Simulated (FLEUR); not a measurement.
**Energy of SiTe₂ along an even scaling of the cell**

System: SiTe₂ (P-3m1, 3 atoms in the cell).
Method: Kohn-Sham DFT of a periodic cell, PBE, all-electron, no spin polarisation (FLEUR MaX-R8.1 (later development tree)).

The 7 runs differ only in the geometry, by an even scaling of the cell at fixed fractional positions. The structure derives from a Materials Project entry.

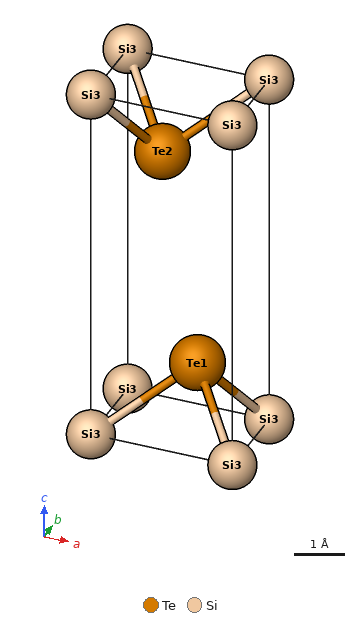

Figure 1. The structure of run 4 (ball-and-stick view of the cell of the calculation, seen slightly off an axis; atoms are numbered from 1 in the order of the input).

### Input of run 4
```
<?xml version="1.0" encoding="UTF-8" standalone="no"?>
<fleurInput fleurInputVersion="0.39">
   <comment>
      SiTe2                                                                                               
   </comment>
   <calculationSetup>
      <cutoffs Kmax="3.95" Gmax="12.3" GmaxXC="12.3" numbands="0"/>
      <scfLoop itmax="60" minDistance="0.00001" maxIterBroyd="15" imix="Anderson" alpha="0.05" precondParam="0.0" spinf="2.0" sdNocoIR="T"/>
      <coreElectrons ctail="T" frcor="F" kcrel="0" coretail_lmax="0"/>
      <xcFunctional name="pbe" relativisticCorrections="F"/>
      <magnetism jspins="1"/>
      <soc l_soc="F" theta="0.0" phi="0.0" spav="F"/>
      <expertModes spex="0" secvar="F"/>
      <geometryOptimization l_f="T" forcealpha="1.0" forcemix="BFGS" epsdisp="0.0005" epsforce="0.0002"/>
      <ldaU l_linMix="F" mixParam="0.05" spinf="1.0"/>
   </calculationSetup>
   <cell>
      <bzIntegration valenceElectrons="56.0" mode="hist" fermiSmearingEnergy="0.00183747">
         <kPointListSelection listName="default-1"/>
         <!-- k-points included here -->
         <xi:include xmlns:xi="http://www.w3.org/2001/XInclude" href="kpts.xml"> </xi:include>
      </bzIntegration>
      <!-- symmetry operations included here -->
      <xi:include xmlns:xi="http://www.w3.org/2001/XInclude" href="sym.xml"> </xi:include>
      <bulkLattice scale="1.0">
         <bravaisMatrix>
            <row-1>    7.1818481483035974     0.0000000000000000     0.0000000000000000</row-1>
            <row-2>   -3.5909240740573125     6.2196629424739598     0.0000000000000000</row-2>
            <row-3>    0.0000000000000000     0.0000000000000000    13.3775345083805632</row-3>
         </bravaisMatrix>
      </bulkLattice>
   </cell>
   <atomSpecies>
      <species name="Tellurium (Te)" element="Te" atomicNumber="52">
         <mtSphere radius="2.52" gridPoints="857" logIncrement="0.015"/>
         <atomicCutoffs lmax="10" lnonsphr="8"/>
         <electronConfig flipSpins="F">
            <coreConfig>(1s1/2) (2s1/2) (2p1/2) (2p3/2) (3s1/2) (3p1/2) (3p3/2) (4s1/2) (3d3/2) (3d5/2)</coreConfig>
            <valenceConfig>(4p1/2) (4p3/2) (5s1/2) (4d3/2) (4d5/2) (5p1/2) (5p3/2)</valenceConfig>
            <stateOccupation state="(5p1/2)" spinUp="0.666667" spinDown="0.666667"/>
            <stateOccupation state="(5p3/2)" spinUp="1.333333" spinDown="1.333333"/>
         </electronConfig>
         <energyParameters s="5" p="5" d="5" f="4"/>
         <lo type="SCLO" l="1" n="4" eDeriv="0"/>
         <lo type="SCLO" l="1" n="4" eDeriv="1"/>
         <lo type="SCLO" l="2" n="4" eDeriv="0"/>
         <lo type="SCLO" l="2" n="4" eDeriv="1"/>
         <lo type="SCLO" l="0" n="5" eDeriv="2"/>
         <lo type="SCLO" l="3" n="4" eDeriv="2"/>
      </species>
      <species name="Silicon (Si)" element="Si" atomicNumber="14">
         <mtSphere radius="2.1" gridPoints="715" logIncrement="0.016"/>
         <atomicCutoffs lmax="9" lnonsphr="7"/>
         <electronConfig flipSpins="F">
            <coreConfig>(1s1/2)</coreConfig>
            <valenceConfig>(2s1/2) (2p1/2) (2p3/2) (3s1/2) (3p1/2) (3p3/2)</valenceConfig>
            <stateOccupation state="(3p1/2)" spinUp="0.333333" spinDown="0.333333"/>
            <stateOccupation state="(3p3/2)" spinUp="0.666667" spinDown="0.666667"/>
         </electronConfig>
         <energyParameters s="3" p="3" d="3" f="4"/>
         <lo type="SCLO" l="0" n="2" eDeriv="0"/>
         <lo type="SCLO" l="1" n="2" eDeriv="0"/>
         <lo type="SCLO" l="2" n="3" eDeriv="2"/>
         <lo type="SCLO" l="3" n="4" eDeriv="2"/>
      </species>
   </atomSpecies>
   <atomGroups>
      <atomGroup species="Tellurium (Te)">
         <relPos label="                   1">-1.000/3.000 1.000/3.000 .2265916000</relPos>
         <relPos label="                   2">1.000/3.000 -1.000/3.000 -.2265916000</relPos>
         <force calculate="T" relaxXYZ="TTT"/>
      </atomGroup>
      <atomGroup species="Silicon (Si)">
         <relPos label="                   3">.0000000000 .0000000000 .0000000000</relPos>
         <force calculate="T" relaxXYZ="TTT"/>
      </atomGroup>
   </atomGroups>
   <output dos="F" band="F" slice="F">
      <checks vchk="F" cdinf="F"/>
      <bandDOS minEnergy="-.5*Htr" maxEnergy="0.5*Htr" sigma="0.015" storeEVData="T"/>
      <vacuumDOS vacdos="F" integ="F" star="F" nstars="0" locx1="0.0" locy1="0.0" locx2="0.0" locy2="0.0" nstm="0" tworkf="0.0"/>
      <unfoldingBand unfoldBand="F" supercellX="1" supercellY="1" supercellZ="1"/>
      <plotting iplot="0" polar="F">
         <plot TwoD="T" vec1="  1.0  0.0  0.0" vec2="  0.0  1.0  0.0" vec3="  0.0  0.0  1.0" zero="  0.0  0.0  0.0" file="plot"/>
      </plotting>
      <chargeDensitySlicing numkpt="0" minEigenval="0.0" maxEigenval="0.0" nnne="0" pallst="F"/>
      <specialOutput eonly="F"/>
      <moessbauerParams electricFieldGradient="T" isomerShift="T" coreHyperfine="T" valenceHyperfine="T"/>
      <magneticCircularDichroism mcd="F" energyLo="-10.0" energyUp="0.0"/>
   </output>
  <!-- We include the file relax.xml here to enable relaxations (see documentation) -->
  <xi:include xmlns:xi="http://www.w3.org/2001/XInclude" href="relax.xml"> <xi:fallback/> </xi:include>
</fleurInput>
```

Command:
```bash
inpgen -f crystal.txt -profile fastHighL; fleur_MPI
```

Run 3 has the same physical settings and fractional positions; its lattice vectors (Å) are:
```
   3.774963    0.000000    0.000000
  -1.887482    3.269214    0.000000
   0.000000    0.000000    7.031574
```

### Results, with one run withheld

| run | volume per atom (Å³) | free energy per atom, from the lowest run given (meV) |
| --- | --- | --- |
| 1 | 27.745 | 27.63 |
| 2 | 28.336 | 13.74 |
| 3 | 28.926 | ? |
| 4 | 29.516 | 0.42 |
| 5 | 30.107 | 0.00 |
| 6 | 30.697 | 3.24 |
| 7 | 31.287 | 9.62 |

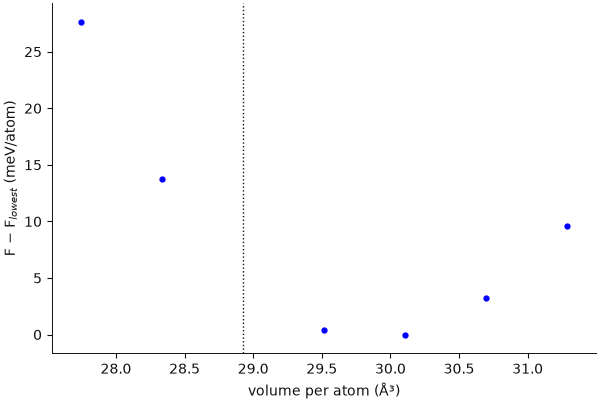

Figure 2. Free energy per atom of the runs given; the dotted line marks run 3.

Fit the runs given and predict run 3.

A cubic polynomial in V^(−2/3) (the Birch–Murnaghan form), fitted to the 6 runs given, misses them by at most 0.03 meV per atom. With x = V^(−2/3) − 0.10458 Å⁻², it reads F = 0.23283 + 1427.9 x + 1.0075e+06 x² + 2.4142e+06 x³ (meV per atom). At run 3 it gives 4.84 meV per atom, and the run itself gives 4.84. The fit has its minimum at 29.872 Å³ per atom, where V d²F/dV² gives 51.6 GPa. Cell shape and fractional positions are held, so this is the stiffness under even scaling; the relaxed bulk modulus wasn't computed and can be far lower in a crystal of layers, chains or molecules like this one.

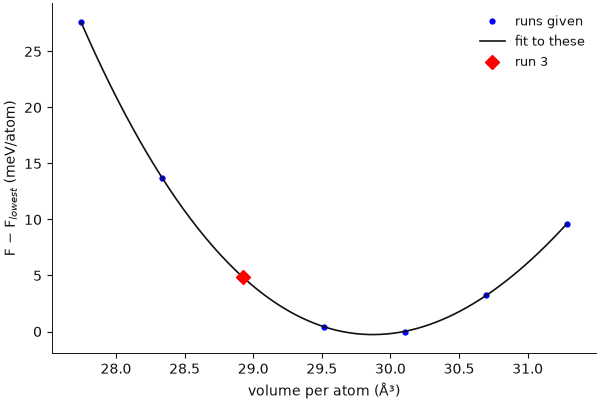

Figure 3. The fit and the withheld run.

### Output (run 3)
```
Welcome to FLEUR        (www.flapw.de)
      MaX-Release 8.1          (www.max-centre.eu)

 ========== k-point set info ==========
 Selected k-point list: default-1
 k-point list type: mesh
 8 x 8 x 4
 Number of k points: 35

 ------------Calculation Setup---------------------------
 Number of MPI-tasks      :            1
 Number of PE/node        :            1
 Number of OMP-threads    :            1
 Most efficient MPI parallelization for:
           1           5           7          35
 Additional eigenvalue parallelization possible
 Number of basis functions:          773
 Approximate size of matrices (H+S) per k-point:         0.009 GB
 --------------------------------------------------------

 Iteration:     1   Distance:       6.03594988 me/bohr^3

 Iteration:     2   Distance:       5.47383962 me/bohr^3

 Iteration:     3   Distance:       3.30459851 me/bohr^3

 Iteration:     4   Distance:       1.10432622 me/bohr^3

 Iteration:     5   Distance:       0.74872097 me/bohr^3

 Iteration:     6   Distance:       0.21851729 me/bohr^3

 Iteration:     7   Distance:       0.17293847 me/bohr^3

 Iteration:     8   Distance:       0.03735166 me/bohr^3

 Iteration:     9   Distance:       0.00775297 me/bohr^3

 Iteration:    10   Distance:       0.00597617 me/bohr^3

 Iteration:    11   Distance:       0.00105752 me/bohr^3

 Iteration:    12   Distance:       0.00084233 me/bohr^3

 Iteration:    13   Distance:       0.00011924 me/bohr^3

 Iteration:    14   Distance:       0.00002188 me/bohr^3

 Iteration:    15   Distance:       0.00002083 me/bohr^3

 Iteration:    16   Distance:       0.00001929 me/bohr^3

 Iteration:    17   Distance:       0.00001247 me/bohr^3

 Iteration:    18   Distance:       0.00000505 me/bohr^3

 ********************************************************************
 Run finished successfully
 Stop message:
   all done
 ********************************************************************
```

Wall time of the runs with 3 atoms in the input: PBE equation of state (6 runs), 2 to 2.4 min each; PBE single point, 3.4 min. They ran on one thread of Arm Neoverse V1. This isn't a like-for-like benchmark. The hosts were shared with other jobs, which can slow a run.
